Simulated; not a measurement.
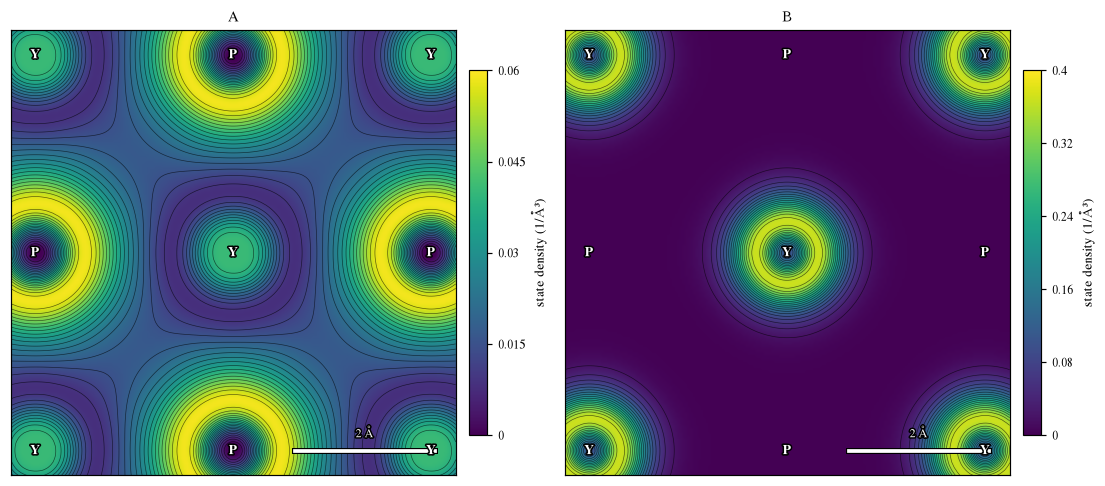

YP: densities of the states in two energy windows, on the (010) plane of the conventional cell.

Space group Fm-3m.

Level of theory: DFT PBE, scalar-relativistic, plane waves, PAW.

Core electrons are frozen (PAW), so the fields are smoothed inside the atomic spheres.

> The windows, about the Fermi level, are −22.24 to −21.91 eV and −4.3 to −2.8 eV. Which panel shows which?

Panel A: −4.3 to −2.8 eV, the lower third of the occupied valence band, mainly P 3p (60 %), Y 4d (25 %) and Y 5s (10 %).
Panel B: −22.24 to −21.91 eV, a separate group of bands (semicore or deep states), mainly Y 4p (over 95 %).
The characters are Löwdin shares on a minimal set of atomic orbitals.

Cost of the run: 1.7 s on 1 thread of Arm Neoverse V2 (shared host), peak memory 0.3 GiB.
